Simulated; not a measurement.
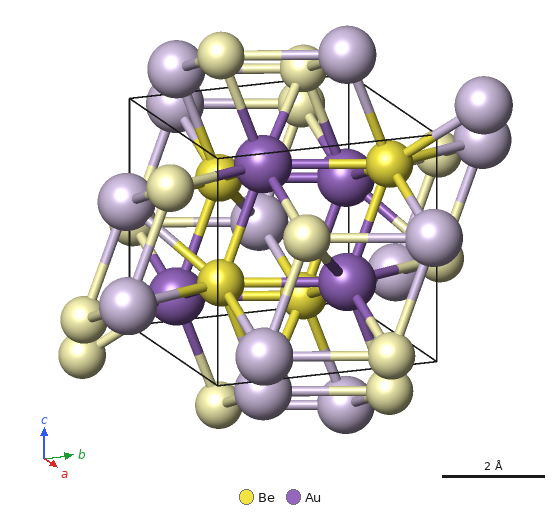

Ball-and-stick representation of a periodic structure, projected slightly off an axis. The conventional unit cell is outlined; an atom on or near a face, edge or corner is repeated at each equivalent position. The first bonded neighbours in the surrounding cells are also shown, in fainter colours. Cell: a = 4.66 Å, b = 4.66 Å, c = 4.66 Å, α = 90.00°, β = 90.00°, γ = 90.00°.

Provenance: a structure as deposited in the Crystallography Open Database. Earlier steps of the study may have refined or changed the cell and positions. It went into a calculation with the program.

Question: What structure is drawn here?

Answer: It has the composition BeAu. The lattice is primitive cubic and the space group P2_13 (No. 198). It has 8 atoms to the cell (4 Be, 4 Au). Each Be atom has seven Au at about 2.5 Å around it. The Au atoms are each bonded to seven Be at about 2.5 Å. Some metal-metal contacts may not be counted. The bonds build a three-dimensional framework.

Level of theory: DFT PBEsol, scalar-relativistic, plane waves, PAW. Settings were a cutoff energy of 420 eV, k-point mesh 8×8×8, Gaussian smearing of 0.1 eV, no spin polarisation.

Question: How large a gap does the method give, if there is one?

Answer: No gap: in this calculation bands cross the Fermi level.

Question: Estimate the Bader charges.

Answer: Be +1.51 e; Au -1.51 e.

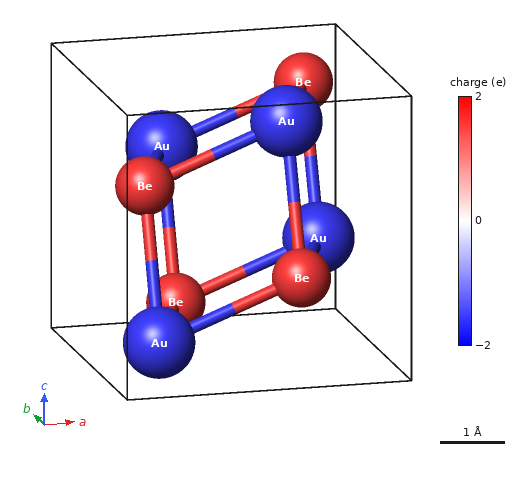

The atoms coloured by those charges. The run's cell of 8 atoms is drawn.

Question: Is this an equilibrium geometry for the method given?

Answer: Yes. All forces vanish to within 0.01 eV/Å. The pressure is 0.0 GPa, close to zero.

A run of the PBEsol single point behind this (8 atoms in its input) took 1.8 min on 2 threads of Arm Neoverse V1, with a peak memory of 0.68 GiB. Command: `dft run input.yaml --threads 2 --pin off --max-ram 5120MiB --backend cpu --events-out ev --progress --plain --runs-dir out`. The host was shared, so the time is rough. The program was a development build.
